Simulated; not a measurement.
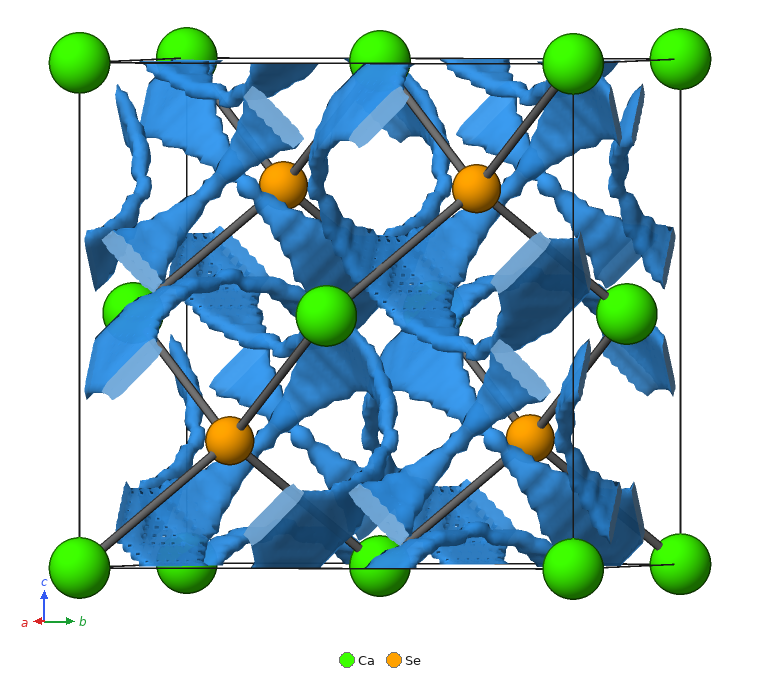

Bond-valence mismatch map for Li+ in CaSe in space group F-43m: the blue surface encloses the points where |V − 1| < 0.1 v.u. (1×1×1 cells, view from a free direction). Pale faces close the region where the drawn box cuts it.

At each point the valence sum V of a Li+ ion is computed from the anions within 5 Å (s = exp((R0 − d)/b), R0 fitted to published crystal structures with b = 0.37 Å; R0: Li+–Se 2.032 Å). Points too close to the other cations are excluded (2.2 Å from Ca). Li+ is a guest here, not part of the formula. This is an empirical screen for pathways, not an energy calculation.

The cell is taken from the end point of a relaxation with DFT PBEsol, scalar-relativistic, plane waves, PAW.

```yaml
crystal:
  lattice:
    - [6.50223, 0.00000, 0.00000]
    - [0.00000, 6.50223, 0.00000]
    - [0.00000, 0.00000, 6.50223]
  atoms:
    - { symbol: Ca, position: [0.00000, 0.00000, 0.00000] }
    - { symbol: Se, position: [0.25000, 0.25000, 0.75000] }
    - { symbol: Ca, position: [0.00000, 0.50000, 0.50000] }
    - { symbol: Se, position: [0.25000, 0.75000, 0.25000] }
    - { symbol: Ca, position: [0.50000, 0.00000, 0.50000] }
    - { symbol: Se, position: [0.75000, 0.25000, 0.25000] }
    - { symbol: Ca, position: [0.50000, 0.50000, 0.00000] }
    - { symbol: Se, position: [0.75000, 0.75000, 0.75000] }
```

How are the low-mismatch regions connected?

No path at this level: the regions are isolated pockets that do not connect across cells.

At which mismatch do paths open?

From a mismatch of about 0.20 v.u. the regions form a three-dimensional network. These are grid estimates, good to about 0.1 v.u.

Time and hardware: the PBEsol cell relaxation behind this (6 atoms in its input) took 83 s (wall time) on one thread of Arm Neoverse V1, with a peak memory of 0.59 GiB. Command: `dft run input.yaml --threads 1 --pin off --max-ram 2560MiB --backend cpu --events-out ev --progress --plain --runs-dir out`. The host was shared, so the time is rough. The program was a development build.
